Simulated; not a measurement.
**NdSb: density, localisation and related maps**

Input file:

```
crystal:
  lattice:
    - [0.0, 3.1899873666, 3.1899873666]
    - [3.1899873666, 0.0, 3.1899873666]
    - [3.1899873666, 3.1899873666, 0.0]
  atoms:
    - { symbol: Nd, position: [0.0, 0.0, 0.0], spin: 3.0 }
    - { symbol: Sb, position: [0.5, 0.5, 0.5] }
hamiltonian:
  xc: pbesol
  pseudopotentials: { kind: paw }
magnetization:
  spin_polarized: true
kpoints:
  mp_grid: { grid: [7, 7, 7] }
scf:
  occupations: { method: fermi_dirac, width: 0.05 }
output:
  forces: true
  stress: true
  eigenvalues: true
  write_density: true
  write_potential: true
  elf: true
  volumetric_format: npy
```

Launched as:

```sh
dft run input.yaml --threads 2 --pin off --max-ram 5632MiB --backend cpu --events-out ev --progress --plain --runs-dir out
```

Below, planes, directions and counts refer to the conventional cell (a = 6.38 Å, b = 6.38 Å, c = 6.38 Å, α = 90.00°, β = 90.00°, γ = 90.00°).

Space group Fm-3m; the SCF solution may not be the lowest one; no Hubbard U on the f states and no spin–orbit coupling; the program warned that an open shell was started evenly filled; spin-polarised.

Level of theory: Kohn-Sham DFT of a periodic cell, PBEsol, built-in PAW.

In a PAW calculation such maps are meaningful between the atoms, not at the nuclei.

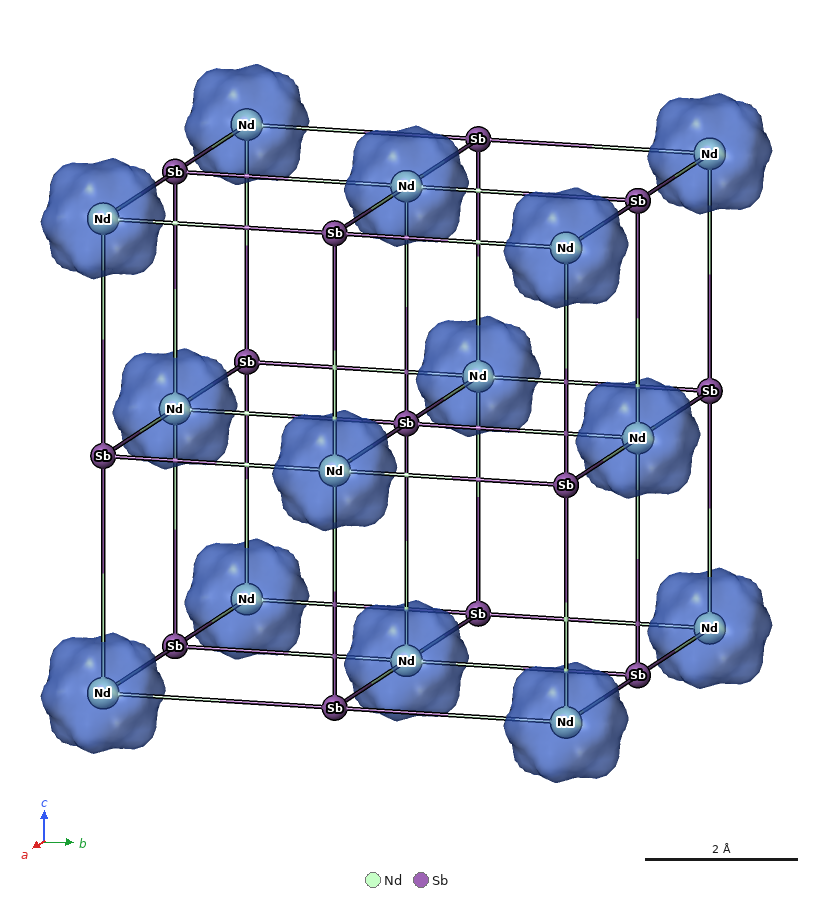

Figure 1. Isosurface of the spin density at +0.3 e/Å³ (blue), seen slightly off an axis. Sticks mark near contacts.

> Where is the spin, and how is it ordered?

The largest spin moments sit on Nd: +3.2 μB (×4) in one cell of 8 atoms, with smaller moments on Sb (up to −0.09 μB): parallel main moments, as the calculation's own cell holds one site of this kind. The cell of the calculation (2 atoms) carries 3.1 μB of net spin moment.

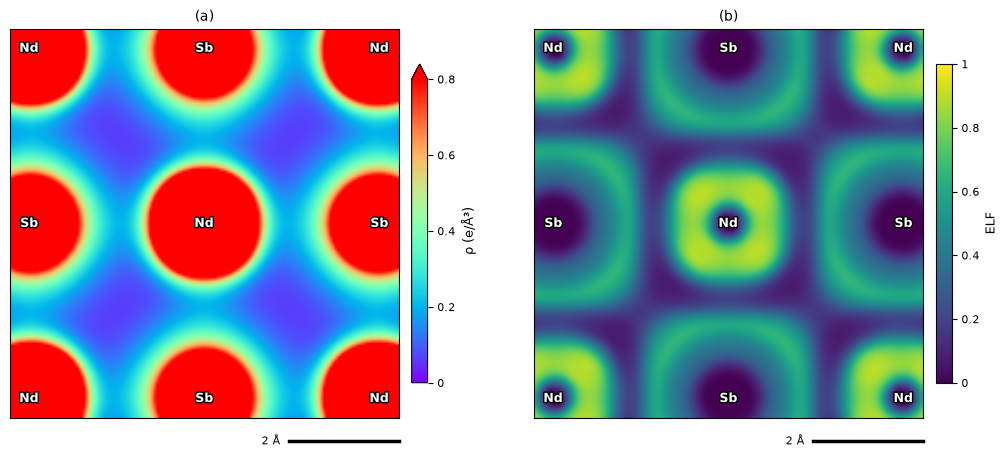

Figure 2. (a) valence charge density (pseudo); (b) ELF on the (010) plane of the conventional cell.

> Interpret the plot.

- The plane passes through Nd and Sb nuclei.
- Nd–Sb (3.19 Å): ρ is about 0.21 e/Å³ halfway; the ELF peaks at about 0.60 in the valence shell of Sb, 1.3 Å from its nucleus, and drops to about 0.20 between the two atoms; no shared electron pair shows on this line.
- Between the atoms the lowest density in this plane is 0.06 e/Å³.
- The features right at Nd lie inside the PAW spheres, where the map follows smoothed inner orbitals and isn't to be read closely.

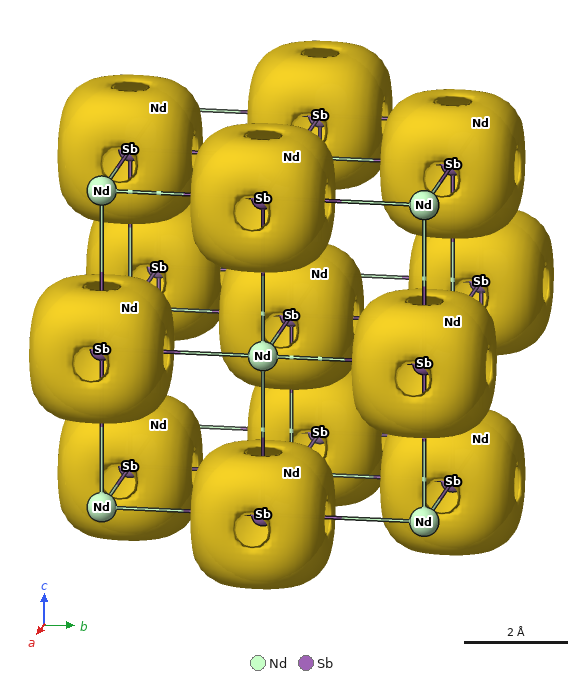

Figure 3. Isosurface of the ELF at 0.6 (yellow), seen slightly off an axis. Core shells and regions of very low density are left out. Sticks mark near contacts.

> Identify the bonds, lone pairs and shells in this picture.

The ELF exceeds this value in four regions wrapped around Sb (the valence shell of each), counted in one cell of 8 atoms. Regions shared between cells count once.

Time and hardware: the PBEsol single point behind this (2 atoms in its input) took 12 s on 2 threads of Arm Neoverse N1, with a peak memory of 0.38 GiB. The host was shared, and the program was a development build.
